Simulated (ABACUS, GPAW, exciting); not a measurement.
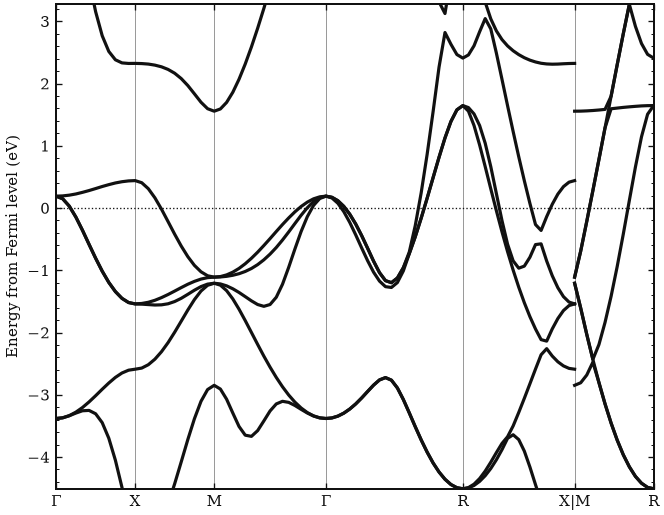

Band structure. Energies are counted from the Fermi level.

> Which system does the plot belong to?
A. hcp Be, space group P6_3/mmc (No. 194), 2 atoms in the cell (a = 2.285 Å, c = 3.584 Å (hexagonal axes)); rSCAN
B. CsCl-type RuAl, space group Pm-3m, 2 atoms in the cell (cubic a = 2.992 Å); vdW-DF2
C. diamond-type C, space group Fd-3m, 2 atoms in the primitive cell (cubic a = 3.567 Å); RPBE

B. A metal: 3 bands cross the Fermi level along this path. A simple cubic lattice: the path Γ–X–M–Γ–R–X|M–R runs through the special points of its Brillouin zone.

Level of theory: vdW-DF2, GPAW PAW data sets (gpaw-data 1.2.1), no spin polarisation, no spin-orbit coupling, 9×9×9 k mesh, 600 eV cutoff, Fermi-Dirac smearing of 0.05 eV; code GPAW.

The PAW data sets were made with another functional.

Time and hardware: 3 timed runs behind this (inputs of 2 atoms) took 9.8 to 92 s of wall time each, on 1 to 4 threads or MPI ranks of various Arm Neoverse and Intel Xeon processors. The hosts were shared with other jobs.
